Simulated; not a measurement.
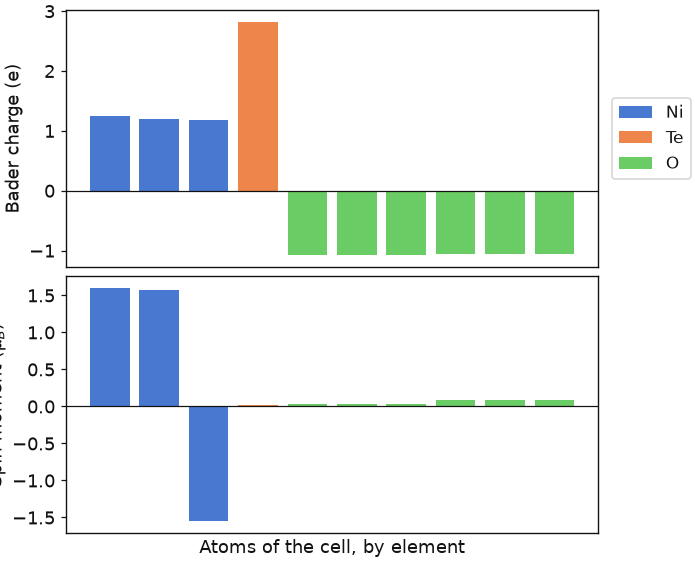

What does the plot show?

Bader charges of the atoms (positive: electrons lost), with their spin moments below. System: Ni₃TeO₆, space group R3, 10 atoms in the cell, a database entry, rescaled. Method: DFT with LDA, PAW plane waves, Ueff = 3.78 eV on Ni d, spin-polarised, 4×4×4 k mesh, 420 eV cutoff, Fermi-Dirac smearing of 0.1 eV.

The Bader charges are Te +2.82 e, Ni from +1.18 to +1.24 e and O −1.07 e. Summed over the cell, Ni gives up most (3.6 e) and O takes most (6.4 e). The largest moments sit on Ni, up to 1.6 μB, 2 up and 1 down; the cell's net moment is 2.0 μB.

The atoms aren't at rest in this cell (largest force 1.5 eV/Å), so the relaxed material can differ. The cell is at −7 GPa in this functional.

Run time: the run behind this (10 atoms in its input) took 1.8 min of wall time on 2 threads (processor not recorded). The program was a development build.
